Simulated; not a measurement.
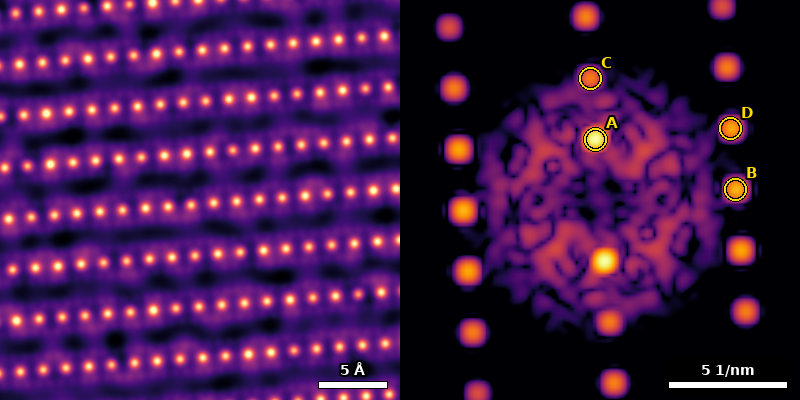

iDPC-like image of TlClO4 (F-43m, No. 216) along [210]. Simulated as the projected potential of neutral atoms (B = 0.5 Å²) blurred by a 0.53 Å probe, the thin-sample limit of integrated differential phase contrast. The speckle of an amorphous layer was added. Structure used: a calculation's input based on an entry of the Crystallography Open Database (the cell may be rescaled by a few per cent).

The right panel is the modulus of the image's Fourier transform on a logarithmic scale.

a = 7.668 Å, b = 7.668 Å, c = 7.668 Å, α = 90.00°, β = 90.00°, γ = 90.00°

Question: Index the marked spots and give their plane spacings (the zone axis points at the viewer; indices equivalent by symmetry, or all signs reversed, are as good).

Answer: A: (0 0 -2), d = 3.83 Å; B: (2 -4 0), d = 1.71 Å; C: (0 0 -4), d = 1.92 Å; D: (2 -4 -2), d = 1.57 Å. A and B enclose 90°, and every spot obeys the zone law hu + kv + lw = 0 for [210].
